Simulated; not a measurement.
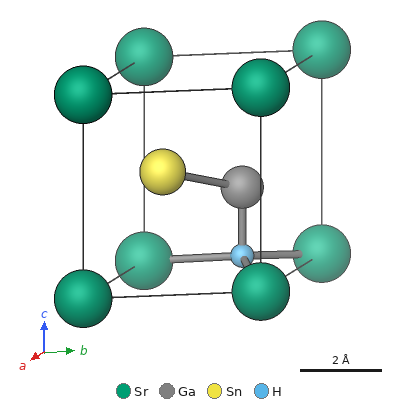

A ball-and-stick rendering, viewed slightly off an axis. The conventional unit cell is outlined; an atom on or near a face, edge or corner is repeated at each equivalent position.

Unit-cell dimensions: a = 4.48 Å, b = 4.48 Å, c = 5.19 Å, α = 90.00°, β = 90.00°, γ = 120.00°.

Bonding distances used: Ga–H up to 2.09 Å, Ga–Sn up to 2.77 Å, H–Sr up to 3.04 Å (cut-off distances).

**Determine the stoichiometry.**

SrGaSnH. The cell holds 1 Sr, 1 Ga, 1 Sn, 1 H, counting shared atoms by their share.

**Which space group does it belong to?**

P3m1 (No. 156), with Sr on 1a, Ga on 1b, Sn on 1c and H on 1b.

**What is H bonded to?**

Three Sr and one Ga in a distorted tetrahedral arrangement (about 2.6 Å to Sr, 1.7 Å to Ga).

The initial geometry was a structure as deposited in the Crystallography Open Database. Earlier steps of the study may have refined or changed the cell and positions. A calculation with the program used it as input.

Timing: the PBE single point behind this (16 atoms in its input) took 5 s (wall time) on 4 threads (processor not recorded). The command was `dft run input.yaml --threads 4 --pin off --max-ram 5120MiB --backend cpu --events-out ev --progress --plain --runs-dir out`. The program was a development build.
